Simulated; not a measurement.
System: TiB₂ (space group P6/mmm).

Calculation: third-order Birch-Murnaghan fit to density functional energies at scaled volumes of the given relaxed cell, shape and atoms relaxed at each volume (as far as symmetry leaves them free); energies count from the fitted minimum; plane waves with PAW datasets, Γ-centred k mesh. All runs: no spin polarisation.

- wave cutoff: 420 eV
- k mesh: 18×18×14
- occupations: Gaussian
- smearing width: 0.1 eV

What does the calculation give for the pressure against volume, with one curve for each functional? The cases: PBEsol; PBE.

The fitted equilibrium volumes, smallest first, are PBEsol 8.371, PBE 8.556 Å³/atom. The fitted bulk moduli, smallest first, are PBE 250, PBEsol 263 GPa. For PBEsol, the pressure falls from 43.07 GPa at volume 7.368 Å³/atom to −20.85 GPa at 9.209 Å³/atom, and changes sign near 8.37 Å³/atom. For PBE, the pressure falls from 17.53 GPa at volume 8.042 Å³/atom to −12.98 GPa at 9.069 Å³/atom, and changes sign near 8.56 Å³/atom.

PBEsol:
```
volume (Å³/atom)  pressure (GPa)
           7.368           43.07
           7.619           29.78
           7.870           18.33
           8.121            8.47
           8.372           -0.03
           8.623           -7.37
           8.875          -13.72
           9.209          -20.85
```

PBE:
```
volume (Å³/atom)  pressure (GPa)
           8.042           17.53
           8.299            8.13
           8.555            0.04
           8.812           -6.95
           9.069          -12.98
```

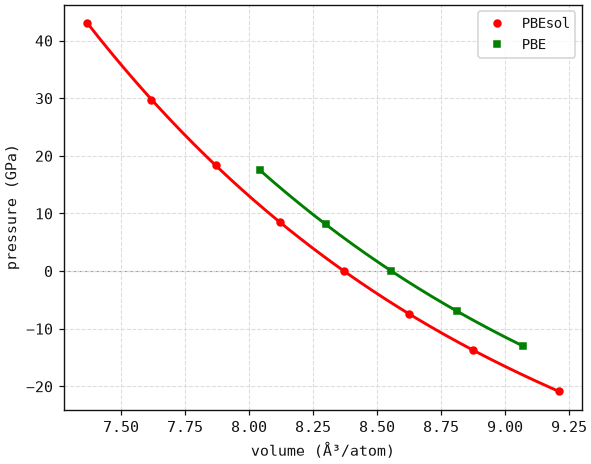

Wall times with 3 atoms in the input, where recorded: PBE fixed-volume relaxation (4 runs), 15 to 21 s each; PBE cell relaxation, 20 s; PBEsol fixed-volume relaxation (7 runs), 37 to 58 s each; PBEsol cell relaxation, 69 s. They ran on one thread of AMD EPYC (Zen 3) or Arm Neoverse V1. The times give a sense of scale, and aren't a controlled comparison. The hosts were shared with other jobs. The program was a development build.
